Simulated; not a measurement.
## Single-point calculation of GaAs (part 2 of 2)

GaAs (slab, 8 atoms in the cell); DFT PBE, scalar-relativistic, plane waves, PAW, PAW set soft_1, no spin polarisation; cutoff 420 eV, 9×9×1 k-mesh, Gaussian smearing of 0.05 eV. The structure derives from a Materials Project entry.

Geometry of the input (Å; fractional positions):
```
4.0495  0.0000  0.0000
-2.0248  3.5070  0.0000
0.0000  0.0000  26.3769
As 0.3333  0.6667  0.1516
Ga 0.6667  0.3333  0.1835
As 0.6667  0.3333  0.2781
Ga 0.3333  0.6667  0.3100
As 0.3333  0.6667  0.4064
Ga 0.6667  0.3333  0.4367
As 0.6667  0.3333  0.5356
Ga 0.3333  0.6667  0.5640
```

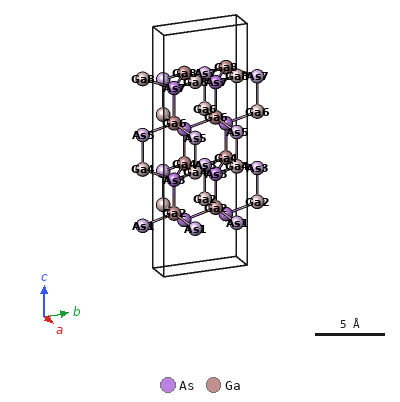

**Figure 1.** The structure as given in the input (ball-and-stick view of the 1 × 2 repeat of the cell, with the vacuum cut short, seen slightly off an axis; neighbours outside the cell are drawn fainter; atoms are numbered from 1 in the order of the input). An atom can appear more than once, as a periodic image.

Output, continued:
```
SCF iter   1: F=—  HF=-34558.765542 eV  |F-HF|=—  |Δ(HF+E_count)|=         —  Δρ=2.75e-2  dr2=1.55e1  ethr=3.10e-3  p=0.000 e·Å  D=1.46e-6 V/Å  ΔV_dip=-0.00 eV  dr2_dipole=1.11e1  V_vac-E_F(+/−)=5.86/5.86 eV  ⟨swp⟩=6.8  Hψ=3218  notcnv=0  defer=1
efield: sawtooth ramp at fractional position 0.8378 (placed from the atoms, in the widest stretch of the axis that holds none; the zero of the levels goes with the place), width 0.0400; the density the first Hamiltonian is built on has a dipole p = 0.000 e·Å; the dipole correction subtracts the counter field D = 1.46e-6 V/Å, which shifts the + side's vacuum level by -0.00 eV against the − side's; the planar-averaged density in the ramp window peaks in size at 1.5e-6 e/Å³
preconditioner: auto → Resta (q_TF=auto, 2.231 Å⁻¹)  ε∞=2.4  [insulator: Δε(μ)=0.811 eV  Ē_g=13.802 eV  σ=0.050 eV  W_gap=1.00  n_scr=84 (ndim 8)  ℏωp=16.3 eV  f_vac=0.466  D(μ)=0.00/eV (n_scr^D=0)  ε∞_Penn≈2.4  vacuum switching on, ρ_ref=1.4e-2 e/Å³]
SCF iter   2: F=—  HF=-34635.372235 eV  |F-HF|=—  |Δ(HF+E_count)|=    7.66e1  Δρ=9.39e-2  dr2=2.88e3  ethr=3.10e-3  p=1.516 e·Å  D=7.32e-1 V/Å  ΔV_dip=-19.31 eV  dr2_dipole=2.82e3  V_vac-E_F(+/−)=-3.04/16.27 eV  ⟨swp⟩=16.4  Hψ=4437  notcnv=0  defer=69  recentre
preconditioner: auto → LDOS  [insulator: Δε(μ)=0.109 eV  Ē_g=13.710 eV  σ=0.050 eV  W_gap=0.55  n_scr=84 (ndim 8)  ℏωp=16.3 eV  f_vac=0.468  D(μ)=6.61/eV (n_scr^D=14)  ε∞_Penn≈2.4  β→1.0]
SCF iter   3: F=—  HF=-34558.585278 eV  |F-HF|=—  |Δ(HF+E_count)|=    7.68e1  Δρ=2.57e-2  dr2=1.46e1  ethr=3.10e-3  p=0.011 e·Å  D=5.34e-3 V/Å  ΔV_dip=-0.14 eV  dr2_dipole=1.05e1  V_vac-E_F(+/−)=5.75/5.89 eV  ⟨swp⟩=6.4  Hψ=2718  notcnv=0  defer=77
SCF iter   4: F=—  HF=-34557.966647 eV  |F-HF|=—  |Δ(HF+E_count)|=   6.19e-1  Δρ=2.34e-2  dr2=9.26e0  ethr=3.10e-3  p=0.084 e·Å  D=4.08e-2 V/Å  ΔV_dip=-1.08 eV  dr2_dipole=6.38e0  V_vac-E_F(+/−)=5.24/6.31 eV  ⟨swp⟩=3.5  Hψ=1013  notcnv=0  defer=82
SCF iter   5: F=—  HF=-34559.977274 eV  |F-HF|=—  |Δ(HF+E_count)|=    2.01e0  Δρ=2.80e-2  dr2=1.12e2  ethr=3.10e-3  p=0.289 e·Å  D=1.39e-1 V/Å  ΔV_dip=-3.68 eV  dr2_dipole=8.89e1  V_vac-E_F(+/−)=3.36/7.05 eV  ⟨swp⟩=5.3  Hψ=1142  notcnv=0  defer=75  recentre
SCF iter   6: F=—  HF=-34557.680783 eV  |F-HF|=—  |Δ(HF+E_count)|=    2.30e0  Δρ=1.83e-2  dr2=2.36e0  ethr=3.10e-3  p=0.147 e·Å  D=7.10e-2 V/Å  ΔV_dip=-1.87 eV  dr2_dipole=5.95e-1  V_vac-E_F(+/−)=4.80/6.68 eV  ⟨swp⟩=4.2  Hψ=1171  notcnv=0  defer=70
SCF iter   7: F=—  HF=-34558.958475 eV  |F-HF|=—  |Δ(HF+E_count)|=    1.28e0  Δρ=2.29e-2  dr2=7.44e1  ethr=2.11e-3  p=0.302 e·Å  D=1.46e-1 V/Å  ΔV_dip=-3.85 eV  dr2_dipole=6.16e1  V_vac-E_F(+/−)=2.90/6.75 eV  ⟨swp⟩=5.7  Hψ=1173  notcnv=0  defer=52  recentre
SCF iter   8: F=—  HF=-34557.616716 eV  |F-HF|=—  |Δ(HF+E_count)|=    1.34e0  Δρ=1.42e-2  dr2=4.30e0  ethr=2.11e-3  p=0.144 e·Å  D=6.96e-2 V/Å  ΔV_dip=-1.83 eV  dr2_dipole=2.99e0  V_vac-E_F(+/−)=4.46/6.29 eV  ⟨swp⟩=5.2  Hψ=1313  notcnv=0  defer=73
SCF iter   9: F=—  HF=-34558.893021 eV  |F-HF|=—  |Δ(HF+E_count)|=    1.28e0  Δρ=2.18e-2  dr2=7.02e1  ethr=2.11e-3  p=0.292 e·Å  D=1.41e-1 V/Å  ΔV_dip=-3.73 eV  dr2_dipole=5.85e1  V_vac-E_F(+/−)=2.84/6.56 eV  ⟨swp⟩=4.3  Hψ=1203  notcnv=0  defer=54  recentre
SCF iter  10: F=—  HF=-34558.410260 eV  |F-HF|=—  |Δ(HF+E_count)|=   4.83e-1  Δρ=2.00e-2  dr2=5.54e1  ethr=2.11e-3  p=0.284 e·Å  D=1.37e-1 V/Å  ΔV_dip=-3.62 eV  dr2_dipole=4.70e1  V_vac-E_F(+/−)=2.86/6.48 eV  ⟨swp⟩=2.4  Hψ=1028  notcnv=0  defer=47
SCF iter  11: F=—  HF=-34557.588139 eV  |F-HF|=—  |Δ(HF+E_count)|=   8.22e-1  Δρ=7.36e-3  dr2=5.77e0  ethr=2.11e-3  p=0.163 e·Å  D=7.87e-2 V/Å  ΔV_dip=-2.08 eV  dr2_dipole=4.59e0  V_vac-E_F(+/−)=3.56/5.62 eV  ⟨swp⟩=5.7  Hψ=1659  notcnv=0  defer=69
SCF iter  12: F=—  HF=-34557.482926 eV  |F-HF|=—  |Δ(HF+E_count)|=   1.05e-1  Δρ=5.37e-3  dr2=2.23e0  ethr=2.11e-3  p=0.172 e·Å  D=8.29e-2 V/Å  ΔV_dip=-2.19 eV  dr2_dipole=1.76e0  V_vac-E_F(+/−)=3.53/5.71 eV  ⟨swp⟩=1.6  Hψ=938  notcnv=0  defer=74
SCF iter  13: F=—  HF=-34557.452918 eV  |F-HF|=—  |Δ(HF+E_count)|=   3.00e-2  Δρ=5.97e-3  dr2=3.18e0  ethr=1.99e-3  p=0.178 e·Å  D=8.58e-2 V/Å  ΔV_dip=-2.26 eV  dr2_dipole=2.35e0  V_vac-E_F(+/−)=3.71/5.98 eV  ⟨swp⟩=3.6  Hψ=852  notcnv=0  defer=72
SCF iter  14: F=—  HF=-34557.418769 eV  |F-HF|=—  |Δ(HF+E_count)|=   3.41e-2  Δρ=2.98e-3  dr2=6.03e-1  ethr=1.99e-3  p=0.172 e·Å  D=8.33e-2 V/Å  ΔV_dip=-2.20 eV  dr2_dipole=4.03e-1  V_vac-E_F(+/−)=3.74/5.93 eV  ⟨swp⟩=2.9  Hψ=1077  notcnv=0  defer=60
SCF iter  15: F=—  HF=-34557.406885 eV  |F-HF|=—  |Δ(HF+E_count)|=   1.19e-2  Δρ=1.63e-3  dr2=2.50e-1  ethr=5.38e-4  p=0.176 e·Å  D=8.48e-2 V/Å  ΔV_dip=-2.24 eV  dr2_dipole=1.82e-1  V_vac-E_F(+/−)=3.66/5.90 eV  ⟨swp⟩=2.2  Hψ=804  notcnv=0  defer=62
SCF iter  16: F=—  HF=-34557.402683 eV  |F-HF|=—  |Δ(HF+E_count)|=   4.20e-3  Δρ=3.43e-4  dr2=1.09e-2  ethr=2.23e-4  p=0.177 e·Å  D=8.54e-2 V/Å  ΔV_dip=-2.25 eV  dr2_dipole=7.26e-3  V_vac-E_F(+/−)=3.61/5.86 eV  ⟨swp⟩=2.7  Hψ=799  notcnv=0  defer=61
SCF iter  17: F=—  HF=-34557.402585 eV  |F-HF|=—  |Δ(HF+E_count)|=   9.84e-5  Δρ=3.89e-4  dr2=1.13e-2  ethr=9.76e-6  p=0.177 e·Å  D=8.55e-2 V/Å  ΔV_dip=-2.25 eV  dr2_dipole=9.96e-3  V_vac-E_F(+/−)=3.59/5.84 eV  ⟨swp⟩=1.4  Hψ=791  notcnv=0  defer=62
SCF iter  18: F=—  HF=-34557.402404 eV  |F-HF|=—  |Δ(HF+E_count)|=   1.81e-4  Δρ=7.18e-5  dr2=3.68e-5  ethr=9.76e-6  p=0.179 e·Å  D=8.65e-2 V/Å  ΔV_dip=-2.28 eV  dr2_dipole=2.37e-6  V_vac-E_F(+/−)=3.57/5.85 eV  ⟨swp⟩=1.1  Hψ=750  notcnv=0  defer=62
SCF iter  19: F=—  HF=-34557.402413 eV  |F-HF|=—  |Δ(HF+E_count)|=   9.31e-6  Δρ=4.57e-5  dr2=6.98e-5  ethr=3.29e-8  p=0.180 e·Å  D=8.67e-2 V/Å  ΔV_dip=-2.29 eV  dr2_dipole=5.97e-5  V_vac-E_F(+/−)=3.56/5.85 eV  ⟨swp⟩=2.0  Hψ=1233  notcnv=0  defer=62
SCF iter  20: F=—  HF=-34557.402412 eV  |F-HF|=—  |Δ(HF+E_count)|=   1.80e-6  Δρ=1.91e-5  dr2=5.59e-6  ethr=3.29e-8  p=0.180 e·Å  D=8.70e-2 V/Å  ΔV_dip=-2.29 eV  dr2_dipole=1.56e-8  V_vac-E_F(+/−)=3.55/5.85 eV  ⟨swp⟩=2.0  Hψ=1110  notcnv=0  defer=62
SCF iter  21: F=—  HF=-34557.402411 eV  |F-HF|=—  |Δ(HF+E_count)|=   1.68e-7  Δρ=1.28e-5  dr2=1.62e-5  ethr=4.99e-9  p=0.180 e·Å  D=8.71e-2 V/Å  ΔV_dip=-2.30 eV  dr2_dipole=1.30e-5  V_vac-E_F(+/−)=3.55/5.85 eV  ⟨swp⟩=2.0  Hψ=1056  notcnv=0  defer=62  recentre
SCF iter  22: F=—  HF=-34557.402411 eV  |F-HF|=—  |Δ(HF+E_count)|=   3.13e-9  Δρ=3.36e-6  dr2=2.08e-7  ethr=4.99e-9  p=0.180 e·Å  D=8.71e-2 V/Å  ΔV_dip=-2.30 eV  dr2_dipole=2.23e-8  V_vac-E_F(+/−)=3.55/5.85 eV  ⟨swp⟩=1.0  Hψ=756  notcnv=0  defer=62
SCF iter  23: F=-34557.402411 eV  HF=-34557.402412 eV  |F-HF|=1.98e-8  |Δ(HF+E_count)|=   4.99e-8  Δρ=1.49e-6  dr2=3.03e-8  ethr=8.93e-11  p=0.180 e·Å  D=8.71e-2 V/Å  ΔV_dip=-2.30 eV  dr2_dipole=7.27e-9  V_vac-E_F(+/−)=3.55/5.85 eV  ⟨swp⟩=16.4  Hψ=4426  notcnv=0
SCF 1 converged in 23 iterations: F = -34557.402411 eV  dr2 = 3.03e-8
  greatest PAW one-centre occupation: 0.999 electrons in one spin orbital (limit 2), on the As atom at site 0 (counted from 0), in its partial waves of l = 2
SCF converged after 23 iterations
Free energy (F): -34557.402411 eV
Harris-Foulkes:  -34557.402412 eV  (|F-HF|=1.98e-8)
Internal energy: -34557.397025 eV  (E = F + TS)
E sigma→0 (E₀):  -34557.399718 eV
Entropy (-TS):   -0.005387 eV (-0.673 meV/atom)
Fermi energy:    1.435536 eV
Dipole field:    D = 0.087151 V/Å  (p = 0.180417 e·Å, saw-weighted, corrected)
Work function:   Φ+ = 3.5485 eV   Φ− = 5.8473 eV
Levels:          The Fermi level and band energies are counted from a zero that moves with the ramp; work functions are not
--- Per-component energies (eV) ---
  E_band       = -2004.964399
  E_kinetic    = 831.720428
  E_local      = -103197.407294  (includes V_loc(G=0)·N_el)
  E_nonlocal   = -1949.399682
  E_hartree    = 52444.847075
  E_xc         = -532.024023
  E_vxc        = -514.624483  (∫ρ·V_xc dr)
  E_paw        = -16013.083733  (= ΣΔE_a)
  E_vpaw       = -2065.157318  (= ΣTr[D̂ρ^β])
  E_aug_tail   = -0.000805  (compensation charges beyond the density's cutoff)
  E_efield     = 0.007862  (sawtooth field / dipole correction)
  E_vefield    = 0.189521  (∫n·V_field dr)
  E_ewald      = 33857.943146
  E_smearing   = -0.005387  (= −TS)
  E_closure    = 0.000000  (closes the sum)
  Σ components = -34557.402411   (vs F -34557.402411, Δ=0.00e0)
--- Forces (eV/Å), atoms counted from 1 ---
  atom   1  As    -0.00000000    -0.00000000    -0.10501548
  atom   2  Ga    -0.00000000    -0.00000000    -0.28547407
  atom   3  As     0.00000000     0.00000000     0.53623500
  atom   4  Ga    -0.00000000     0.00000000    -0.15134694
  atom   5  As     0.00000000    -0.00000000     0.02416343
  atom   6  Ga     0.00000000    -0.00000000    -0.00056188
  atom   7  As     0.00000000    -0.00000000     0.00725969
  atom   8  Ga    -0.00000000     0.00000000    -0.02525318
  max |Σ_I F_I| component: 6.59e-6 eV/Å
--- Band table (eV; the first three rows and the last of 12) ---
  k-point 0: bands = ["-34.5074", "-34.4961", "-34.4961", "-34.4810", "-34.4810", "-34.1085", "-34.1085", "-34.1018", "-34.0966", "-34.0966", "-33.6152", "-33.6152", "-33.6142", "-33.6063", "-33.6063", "-32.9748", "-32.9748", "-32.9413", "-32.9413", "-32.9325", "-14.0502", "-13.9870", "-13.9870", "-13.9290", "-13.9290", "-13.8153", "-13.7507", "-13.7507", "-13.7015", "-13.7015", "-13.3069", "-13.2416", "-13.2416", "-13.1933", "-13.1933", "-12.7172", "-12.6390", "-12.6390", "-12.5891", "-12.5891", "-11.2784", "-10.6914", "-10.0981", "-9.1190", "-4.6378", "-3.2916", "-1.6304", "-0.0861", "-0.0861", "0.3103", "0.4366", "0.4366", "1.0012", "1.0012", "1.6144", "1.8724", "1.8724", "1.9517", "2.5967", "3.1414", "3.2668", "4.7918", "4.7918", "4.9688", "5.4017", "5.4017", "5.6992", "6.0001"]
  k-point 1: bands = ["-34.5073", "-34.4961", "-34.4961", "-34.4810", "-34.4809", "-34.1085", "-34.1084", "-34.1017", "-34.0966", "-34.0966", "-33.6152", "-33.6151", "-33.6141", "-33.6063", "-33.6063", "-32.9748", "-32.9747", "-32.9413", "-32.9413", "-32.9324", "-14.0498", "-13.9904", "-13.9863", "-13.9303", "-13.9263", "-13.8138", "-13.7551", "-13.7490", "-13.7026", "-13.6999", "-13.3053", "-13.2466", "-13.2398", "-13.1944", "-13.1920", "-12.7145", "-12.6441", "-12.6373", "-12.5902", "-12.5877", "-11.1623", "-10.5804", "-9.9906", "-9.0115", "-4.6079", "-3.3292", "-1.8928", "-1.0296", "-0.6649", "-0.3093", "-0.2161", "0.2263", "0.6621", "0.7967", "1.3213", "1.6683", "1.9997", "2.5784", "3.2860", "3.6915", "4.0715", "4.6007", "5.0805", "5.1517", "5.2510", "5.6516", "5.7926", "6.0295"]
  k-point 2: bands = ["-34.5072", "-34.4963", "-34.4961", "-34.4811", "-34.4806", "-34.1086", "-34.1081", "-34.1015", "-34.0967", "-34.0965", "-33.6153", "-33.6148", "-33.6139", "-33.6064", "-33.6062", "-32.9748", "-32.9743", "-32.9414", "-32.9413", "-32.9322", "-14.0520", "-13.9956", "-13.9849", "-13.9334", "-13.9189", "-13.8134", "-13.7628", "-13.7456", "-13.7054", "-13.6952", "-13.3041", "-13.2559", "-13.2360", "-13.1971", "-13.1880", "-12.7092", "-12.6554", "-12.6338", "-12.5930", "-12.5834", "-10.8312", "-10.2669", "-9.6892", "-8.7091", "-4.6504", "-3.7087", "-2.8901", "-2.0468", "-1.8572", "-1.0765", "-0.7692", "-0.2158", "-0.1016", "0.3633", "1.2347", "1.4082", "1.7146", "2.8805", "3.5049", "3.7991", "4.3947", "5.1084", "5.2386", "5.7092", "5.8774", "6.0449", "6.4942", "6.6633"]
  k-point 11: bands = ["-34.5067", "-34.4965", "-34.4962", "-34.4805", "-34.4804", "-34.1081", "-34.1079", "-34.1011", "-34.0967", "-34.0967", "-33.6149", "-33.6147", "-33.6135", "-33.6063", "-33.6063", "-32.9743", "-32.9741", "-32.9415", "-32.9414", "-32.9318", "-14.0648", "-13.9920", "-13.9878", "-13.9351", "-13.9080", "-13.8229", "-13.7640", "-13.7454", "-13.7044", "-13.6892", "-13.3119", "-13.2602", "-13.2352", "-13.1956", "-13.1837", "-12.7016", "-12.6712", "-12.6334", "-12.5917", "-12.5786", "-9.5576", "-9.2179", "-8.7213", "-7.7215", "-5.6070", "-5.3453", "-4.7903", "-4.1642", "-3.1146", "-2.5077", "-1.9027", "-1.3629", "-1.0662", "-1.0106", "-0.3438", "1.2723", "1.6841", "3.6728", "4.0777", "4.6197", "5.3360", "5.4644", "6.5621", "6.7128", "6.9332", "7.4290", "7.7377", "7.7555"]
```

Results in brief:

```json
{"quantity": "outcome", "value": "converged"}
{"quantity": "electrons treated", "value": "112"}
{"quantity": "free energy", "value": "−34557.4024 eV"}
{"quantity": "work function, top face", "value": "3.55 eV"}
{"quantity": "work function, bottom face", "value": "5.85 eV"}
{"quantity": "Fermi energy", "value": "1.436 eV"}
{"quantity": "gap on the k-point mesh", "value": "none (metallic)"}
{"quantity": "work function (upper face)", "value": "3.55 eV"}
{"quantity": "largest force (length of the vector)", "value": "0.536 eV/Å"}
{"quantity": "hardware", "value": "4 threads of Intel Xeon (Granite Rapids), 32 GiB of memory available, shared host"}
{"quantity": "wall time", "value": "8.8 s (CPU time 32 s)"}
{"quantity": "peak memory", "value": "0.96 GiB"}
```
